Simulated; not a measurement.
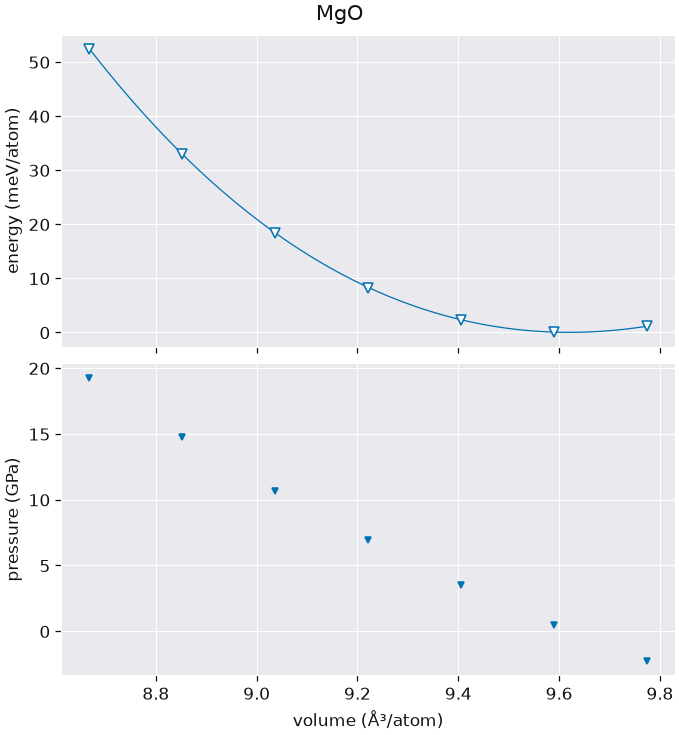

The picture above shows the energy and pressure against volume for MgO, space group Fm-3m (No. 225).

Cell as given: a = 2.966 Å, b = 2.966 Å, c = 2.966 Å, α = 60.00°, β = 60.00°, γ = 60.00°; 2 atoms.

Method: plane-wave DFT, no spin polarisation; energies at scaled volumes of the given cell, shape and fractions fixed, counted from the fit's minimum, third-order Birch-Murnaghan fit. Level: PBE.

k mesh 11×11×11; occupations Fermi–Dirac; smearing width 0.05 eV; potentials built-in PAW; wave cutoff 420 eV; density cutoff 1680 eV.

Question: What equilibrium volume and bulk modulus follow from the curve?

Answer: A third-order Birch–Murnaghan fit gives V0 = 9.62 Å³/atom, B0 = 150 GPa and B′ = 3.9.

Question: How does the pressure vary with volume?

Answer: It falls from 19.28 GPa at volume 8.6681 Å³/atom to −2.28 GPa at 9.7747 Å³/atom, and changes sign near 9.62 Å³/atom.

The computed values:

```csv
volume (Å³/atom),energy (meV/atom),pressure (GPa)
8.6681,52.45,19.28
8.8525,32.95,14.73
9.0370,18.41,10.62
9.2214,8.28,6.91
9.4058,2.34,3.54
9.5902,0.05,0.49
9.7747,1.13,-2.28
```

Time and hardware: a run of the PBE equation of state behind this (2 atoms in its input) needed 11 s of wall time on one thread of Intel Xeon at 2.3 GHz. The host was shared, and the program was a development build.
